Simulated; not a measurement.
Input of the run:

```
crystal:
  lattice:
    - [3.872516, 0.0, 0.0]
    - [0.0, 3.872516, 0.0]
    - [0.0, 0.0, 6.887719]
  atoms:
    - { symbol: Cl, position: [0.25, 0.25, 0.6495] }
    - { symbol: Cl, position: [0.75, 0.75, 0.3505] }
    - { symbol: H, position: [0.75, 0.25, 0.0] }
    - { symbol: H, position: [0.25, 0.75, 0.0] }
    - { symbol: Ca, position: [0.25, 0.25, 0.1949] }
    - { symbol: Ca, position: [0.75, 0.75, 0.8051] }
  symmetry: { tolerance: 0.0003 }
kpoints:
  mp_grid: { grid: [7, 7, 4], shift: [0, 0, 0] }
  band_path:
    path:
      - [0.0, 0.0, 0.0]
      - [0.0, 0.5, 0.0]
      - [0.5, 0.5, 0.0]
      - [0.0, 0.0, 0.0]
      - [0.0, 0.0, 0.5]
      - [0.0, 0.5, 0.5]
      - [0.5, 0.5, 0.5]
      - [0.0, 0.0, 0.5]
      - [0.0, 0.5, 0.0]
      - [0.0, 0.5, 0.5]
      - [0.5, 0.5, 0.0]
    npoints: 6
magnetization:
  spin_polarized: false
scf:
  occupations: { method: gaussian, width: 0.0469 }
  lower_state_search: "off"
  max_iter: 200
hamiltonian:
  pseudopotentials: { kind: paw }
  xc: pbe
basis:
  ecutwfc: 420
  fft_grid_basis: typed
output:
  forces: true
  stress: true
  eigenvalues: true
  bader: true
  populations: true
  elf: true
  write_potential: true
  volumetric_format: npy
  dos:
    e_range: [-12, 8]
    de: 0.05
    projected: { site_lists: { Ca: [Ca], Cl: [Cl], H: [H] } }
checkpoint:
  read: saved_state
```

What Bader charges does it give?

The Bader charges are Ca +1.52 e, H −0.70 e and Cl −0.81 e. Summed over the cell, Ca gives up most (3.0 e) and Cl takes most (1.6 e).

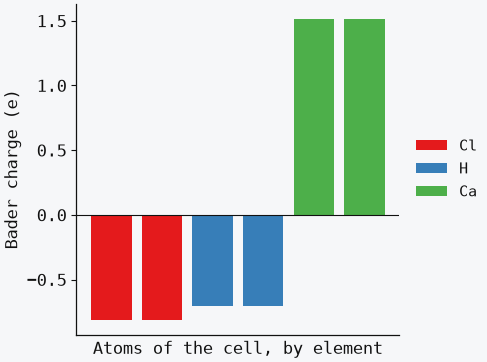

Bader charges of the atoms (positive: electrons lost).

Simulated data, not a measurement (program: the program).

Timing: the run behind this (6 atoms in its input) took 34 s of wall time on one thread (processor not recorded). The program was a development build.
